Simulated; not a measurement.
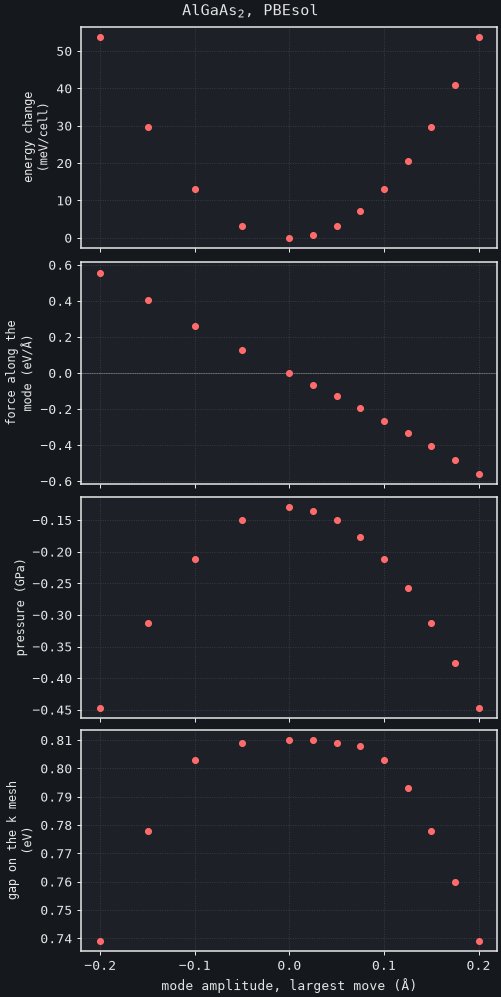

The picture above shows the energy change, force along the mode, pressure and gap on the k mesh against mode amplitude for AlGaAs₂, space group R3m (No. 160).

The given structure:
```yaml
crystal:
  lattice:
    - [2.00566, 1.15797, 6.54588]
    - [-2.00566, 1.15797, 6.54588]
    - [0.00000, -2.31594, 6.54588]
  atoms:
    - { symbol: Al, position: [0.99976, 0.99976, 0.99976] }
    - { symbol: Ga, position: [0.50013, 0.50013, 0.50013] }
    - { symbol: As, position: [0.12484, 0.12484, 0.12484] }
    - { symbol: As, position: [0.62527, 0.62527, 0.62527] }
```

Displacement pattern for amplitude 1 (x, y, z for each atom, in the order of the cell):
| atom | x | y | z |
| --- | --- | --- | --- |
| Al1 | 0.99 | 0.00 | 0.00 |
| Ga2 | −0.73 | 0.00 | 0.00 |
| As3 | −0.68 | 0.00 | 0.00 |
| As4 | 1.00 | 0.00 | 0.00 |

Method: a normal mode of the cell frozen into a crystal at growing amplitude, by plane-wave density functional theory with PAW datasets, free energies less that of the undisturbed cell, pressure positive in compression; scalar-relativistic. Level: PBEsol, no spin polarisation.

wave cutoff 420 eV; k mesh 12×12×12; occupations Gaussian; smearing width 0.05 eV; k shift (0, 0, 0) (mesh steps); start as given.

The points at mode amplitude −0.15, −0.05, 0.1 and 0.2 follow from computed ones by symmetry.

### Is the starting structure at a minimum along this coordinate?

Yes: the energy rises on both sides of the starting structure, which is therefore a minimum along this path.

### What does the force along the mode do across the range?

It falls from 0.56 eV/Å at mode amplitude −0.200 Å to −0.56 eV/Å at 0.200 Å, and changes sign near 0.000 Å.

### Read off the course of the pressure.

It goes from −0.447 GPa at mode amplitude −0.200 Å to −0.447 GPa at 0.200 Å, not monotonically, with a high of −0.129 GPa at 0.000 Å.

### What happens to the gap?

It stays open and runs from 0.739 eV at mode amplitude −0.200 Å to 0.739 eV at 0.200 Å, with its largest value, 0.810 eV, at 0.000 Å.

Note: reference crystal is not relaxed.

Cost: 9 of the runs behind this (PBEsol single point; inputs of 4 atoms) needed 41 to 98 s of wall time each (median 72 s), on 1 to 2 threads of Intel Xeon Platinum 8124M (Skylake/Cascade Lake) or Intel Xeon Platinum 8488C (Sapphire Rapids). Launch command of the longest: `dft run input.yaml --threads 2 --pin off --max-ram 5120MiB --backend cpu --events-out ev --progress --plain --runs-dir out`. The hosts were shared with other jobs. The program was a development build.
